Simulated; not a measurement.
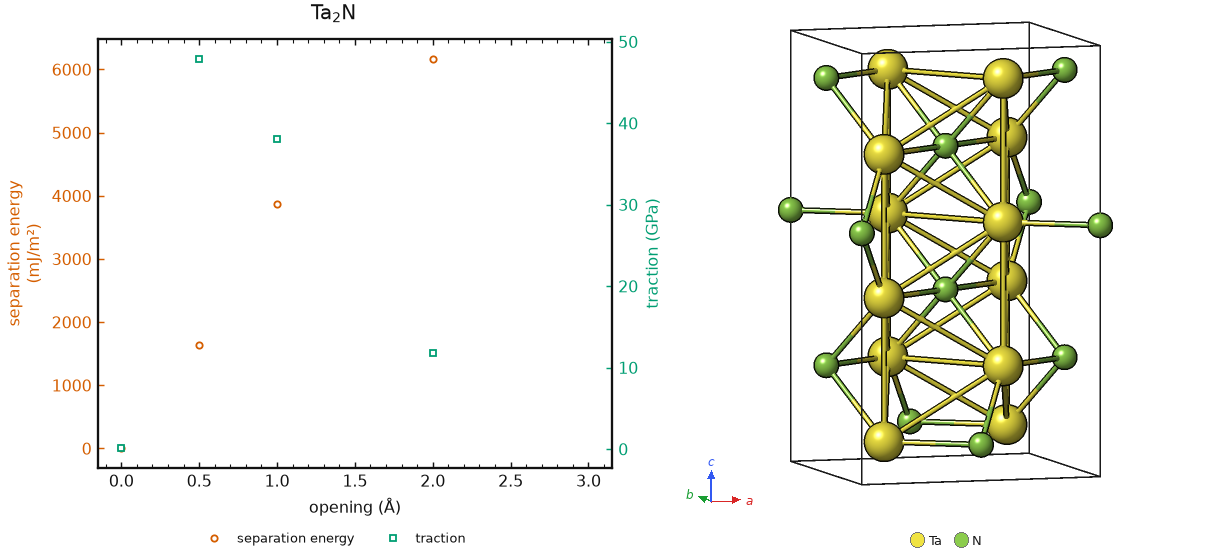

Plotted: separation energy and traction against opening for Ta₂N, space group P-31m (No. 162). The cell is drawn beside the plot.

Structure:
```
CELL_PARAMETERS angstrom
2.63205 -4.55884 0.00000
0.00000 0.00000 -4.91260
7.89615 4.55884 0.00000
ATOMIC_POSITIONS crystal
Ta 0.66660 0.24721 0.91670
Ta 0.16660 0.24721 0.41670
Ta 0.66680 0.24721 0.58330
Ta 0.16680 0.24721 0.08330
Ta 0.16660 0.24721 0.74990
Ta 0.66660 0.24721 0.24990
Ta 0.83340 0.75279 0.74990
Ta 0.33340 0.75279 0.24990
Ta 0.33320 0.75279 0.58330
Ta 0.83320 0.75279 0.08330
Ta 0.33340 0.75279 0.91670
Ta 0.83340 0.75279 0.41670
N 0.00000 0.50000 0.91663
N 0.50000 0.50000 0.41663
N 0.50000 0.50000 0.74997
N 0.00000 0.50000 0.24997
N 0.50000 0.00000 0.08330
N 0.00000 0.00000 0.58330
```

Calculation: rigid opening of a crystal across a plane by lengthening cell vector c along the normal, one cut a cell, unrelaxed, by plane-wave density functional theory with PAW datasets, free energies less that of the undisturbed cell; scalar-relativistic. Level: PBEsol, no spin polarisation.

| setting | value |
| --- | --- |
| wave cutoff | 420 eV |
| k mesh | 8×8×5 |
| occupations | Gaussian |
| smearing width | 0.15 eV |
| k shift | (0, 0, 0) (mesh steps) |
| start | relaxed |
| height of the cut | 0 (fraction of cell vector c) |

The point at opening 3.0 Å is left out of the plot. What does the calculation give there?

| opening (Å) | separation energy (mJ/m²) | traction (GPa) |
| --- | --- | --- |
| 3.0 | 6893.2 | 4.19 |

Timing: 5 of the runs behind this (PBEsol single point; inputs of 18 atoms) took 91 s to 2.6 min of wall time each (median 1.9 min), on 2 threads of Intel Xeon Platinum 8375C (Ice Lake). Launch command: `dft run input.yaml --threads 2 --pin off --max-ram 5120MiB --backend cpu --events-out ev --progress --plain --runs-dir out`. The hosts were shared, so the times are rough. The program was a development build.
